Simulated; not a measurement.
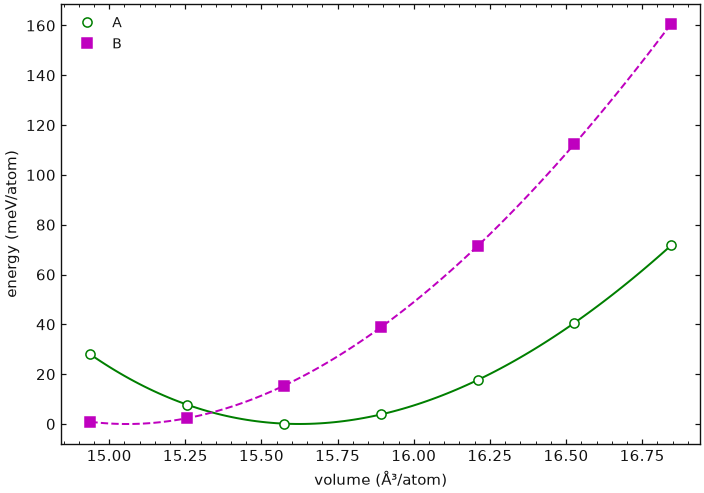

The figure compares two calculations of the energy against volume, each curve from its own zero. The first is for Mo, space group Im-3m (No. 229).

The cell holds 1 atom.

Calculation: plane-wave DFT, no spin polarisation; energies at scaled volumes of the given cell, shape and fractions fixed, counted from the fit's minimum, third-order Birch-Murnaghan fit. Level: LDA.

- k mesh: 12×12×12
- occupations: Fermi–Dirac
- smearing width: 0.05 eV
- potentials: built-in PAW
- wave cutoff: 420 eV
- density cutoff: 1680 eV

In the second, the level changes from LDA to r2SCAN. The second calculation uses wave cutoff 500.0 eV.

> Which of A and B is the second calculation, and what did the change do?

A. The equilibrium volume rises from 15.06 to 15.62 Å³/atom (+3.7 %) and the bulk modulus falls from 297 to 275 GPa (−7.4 %).

V0 and the bulk modulus come from third-order Birch–Murnaghan fits.

Time and hardware: 16 timed runs behind this took 0.47 to 7.7 s of wall time each (median 0.98 s), on 2 threads of Arm Neoverse V2. The hosts were shared, so the times are rough. The program was a development build.
